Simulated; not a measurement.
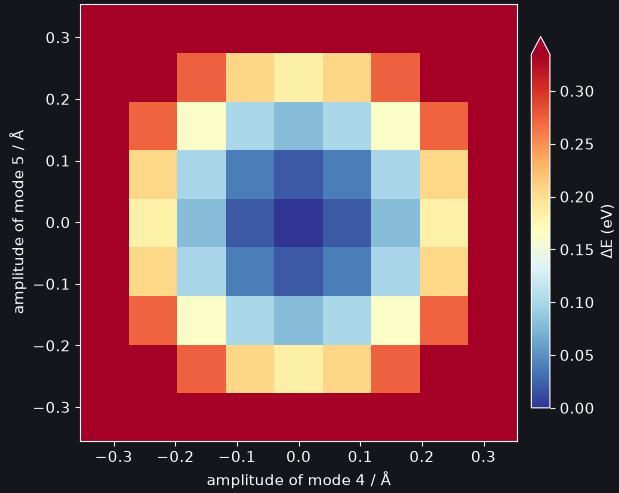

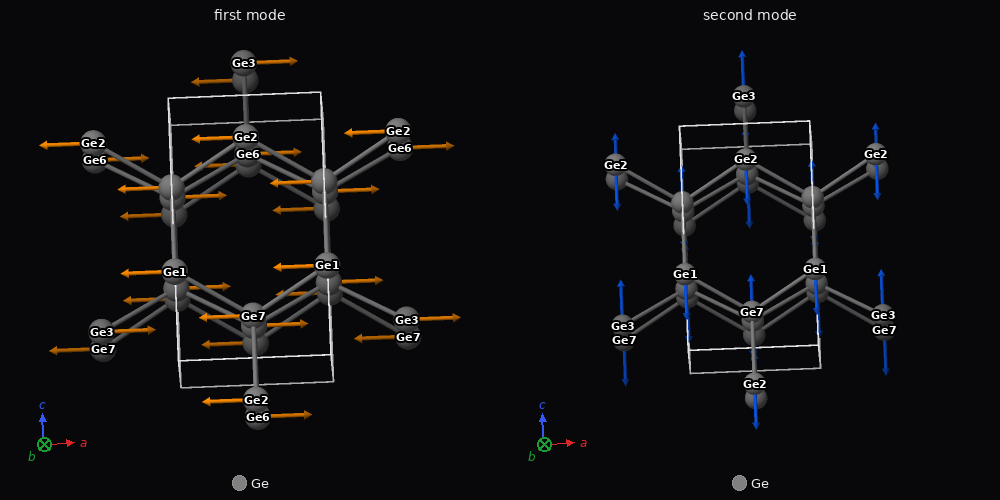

Energy landscape of Ge (P6_3/mmc, No. 194; 8 atoms in the cell). The energy is mapped over two normal modes frozen in (zone-centre modes of the 8-atom cell of this scan, which folds in the wave vector (0, 1/2, 0) of the primitive cell). Coordinates scanned: (1) amplitude of mode 4 (53 cm⁻¹), largest displacement; (2) amplitude of mode 5 (53 cm⁻¹), largest displacement. Nothing is relaxed (the cell and all other modes fixed). Grid: 9 × 9 points; 25 points were computed and 56 follow by symmetry. Points are written as (first, second). Energies: eV per cell, counted from the lowest grid point. 44 points of the grid have a gap on the k-mesh. The calculation used DFT PBE, scalar-relativistic, plane waves, PAW. Settings: cutoff 420 eV, k-mesh 10×6×6 in the order of the run's cell vectors, gaussian smearing 0.15 eV, no spin polarisation.

Drawn: one coloured cell a grid point, one colour for all values above the top of the scale. The second picture is the structure at the lowest point

Q: Summarise what can be read from the map.

A: The lowest grid point is at (0.000 Å, 0.000 Å). It is the only kind of minimum in the scanned range. The highest grid point, (−0.315 Å, −0.315 Å), lies 0.717 eV above the lowest.

The input of one point:

```yaml
crystal:
  lattice:
    - [-4.0584862908, 0.0, 0.0]
    - [0.0, 0.0, -6.6930647484]
    - [0.0, -7.0295044574, 0.0]
  atoms:
    - { symbol: Ge, position: [0.0, 0.9372088633, 0.3333333333] }
    - { symbol: Ge, position: [0.5, 0.9372088633, 0.8333333333] }
    - { symbol: Ge, position: [0.5, 0.4372088633, 0.1666666667] }
    - { symbol: Ge, position: [0.0, 0.4372088633, 0.6666666667] }
    - { symbol: Ge, position: [0.0, 0.5627911367, 0.3333333333] }
    - { symbol: Ge, position: [0.5, 0.5627911367, 0.8333333333] }
    - { symbol: Ge, position: [0.5, 0.0627911367, 0.1666666667] }
    - { symbol: Ge, position: [0.0, 0.0627911367, 0.6666666667] }
basis:
  ecutwfc: 420
kpoints:
  mp_grid: { grid: [10, 6, 6] }
hamiltonian:
  xc: pbe
  pseudopotentials: { kind: paw, paw: { folder: soft_1 } }
scf:
  occupations: { method: gaussian, width: 0.15 }
output:
  forces: true
  stress: true
  eigenvalues: true
  write_density: true
  write_potential: true
  elf: true
  volumetric_format: npy
```

The whole map (25 points run) took 20 min on 4 threads of Intel(R) Xeon(R) Platinum 8259CL CPU @ 2.50GHz (Skylake/Cascade Lake), on a shared host.
